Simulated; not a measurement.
Input of the run:

```yaml
crystal:
  lattice:
    - [4.348053, 0.0, 0.0]
    - [0.0, 4.348053, 0.0]
    - [0.0, 0.0, 2.76746]
  atoms:
    - { symbol: Mo, position: [0.0, 0.0, 0.0] }
    - { symbol: Mo, position: [0.5, 0.5, 0.0] }
    - { symbol: "N", position: [0.611647, 0.888353, 0.5] }
    - { symbol: "N", position: [0.388353, 0.111647, 0.5] }
    - { symbol: "N", position: [0.111647, 0.611647, 0.5] }
    - { symbol: "N", position: [0.888353, 0.388353, 0.5] }
hamiltonian:
  xc: pbesol
  pseudopotentials: { kind: paw }
  hubbard: { sites: [{ species: Mo, l: d, u_eff: 8.0 }] }
kpoints:
  mp_grid: { grid: [6, 6, 10] }
  band_path:
    path:
      - [[0.0, 0.0, 0.0], [0.0, 0.5, 0.0], [0.5, 0.5, 0.0], [0.0, 0.0, 0.0], [0.0, 0.0, 0.5], [0.0, 0.5, 0.5], [0.5, 0.5, 0.5], [0.0, 0.0, 0.5]]
      - [[0.0, 0.5, 0.0], [0.0, 0.5, 0.5]]
      - [[0.5, 0.5, 0.0], [0.5, 0.5, 0.5]]
    npoints: 14
scf:
  occupations: { method: fermi_dirac, width: 0.05 }
  n_extra_bands: 15
output:
  forces: true
  stress: true
  eigenvalues: true
  fatbands: false
  write_density: true
  write_potential: true
  elf: true
  volumetric_format: npy
```

System: MoN₂, space group P4/mbm (No. 127), 6 atoms in the cell.

Level of theory: PBEsol, Mo d U = 8 eV, built-in PAW, no spin polarisation, no spin-orbit coupling, 6×6×10 k mesh, 420 eV cutoff, Fermi-Dirac smearing of 0.05 eV.

What will the band structure look like? The path is Γ–X–M–Γ–Z–R–A–Z|X–R|M–A.

A metal: 3 bands cross the Fermi level along this path. Bands cross the Fermi level on Γ–X, X–M, M–Γ, Γ–Z, Z–R, A–Z and X–R, and not on R–A and M–A. At A the nearest levels lie 3.24 eV below and 2.90 eV above the Fermi level.

The PAW data sets were made with another functional. Most measured crystals of this composition in the Crystallography Open Database have another space group (No. 160).

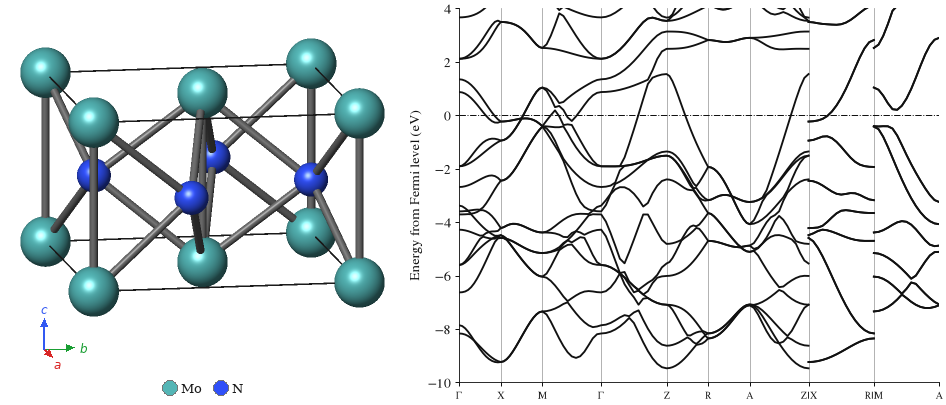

Band structure, beside the structure. Energies are counted from the Fermi level.

The PBEsol+U band structure behind this (6 atoms in its input) took 9.7 s of wall time on 2 threads of Arm Neoverse V1, with a peak memory of 0.52 GiB. Command: `dft run input.yaml --threads 2 --pin off --max-ram 5632MiB --backend cpu --events-out ev --progress --plain --runs-dir out`. The host was shared, so the time is rough. The program was a development build.
